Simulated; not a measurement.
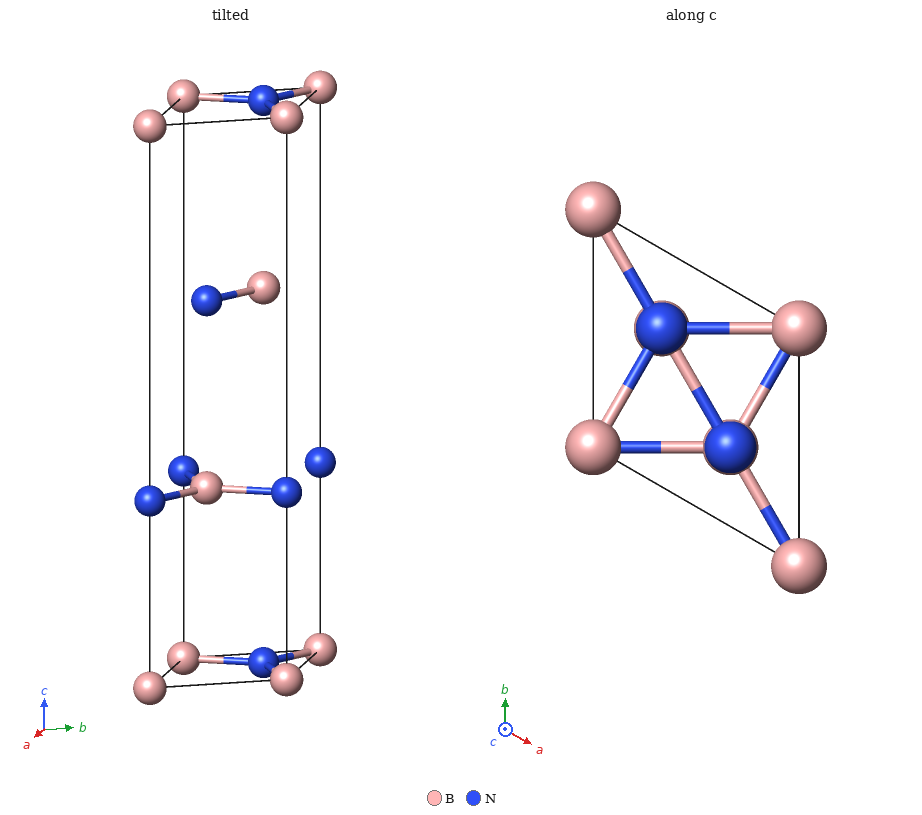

The figure gives a ball-and-stick picture of the atoms, viewed slightly off an axis and along the c axis. The edges of the conventional unit cell are marked.

Lattice: a = 2.50 Å, b = 2.50 Å, c = 10.12 Å, α = 90.00°, β = 90.00°, γ = 120.00°.

What composition does the cell have?

BN. The cell holds 3 B, 3 N, counting shared atoms by their share.

What lattice type does the structure have?

Rhombohedral (trigonal R) lattice; the crystal system is trigonal.

Identify the space group.

R3m (No. 160), with B on 3a and N on 3a.

Its origin is a structure listed in the Materials Project. Earlier steps of the study may have refined or changed the cell and positions. A calculation with the program used it as input.

Time and hardware: a run of the PBE single point behind this (2 atoms in its input) took 2.6 s (wall time) on one thread of Arm Neoverse V2, with a peak memory of 0.3 GiB. The host was shared with other jobs. The program was a development build.
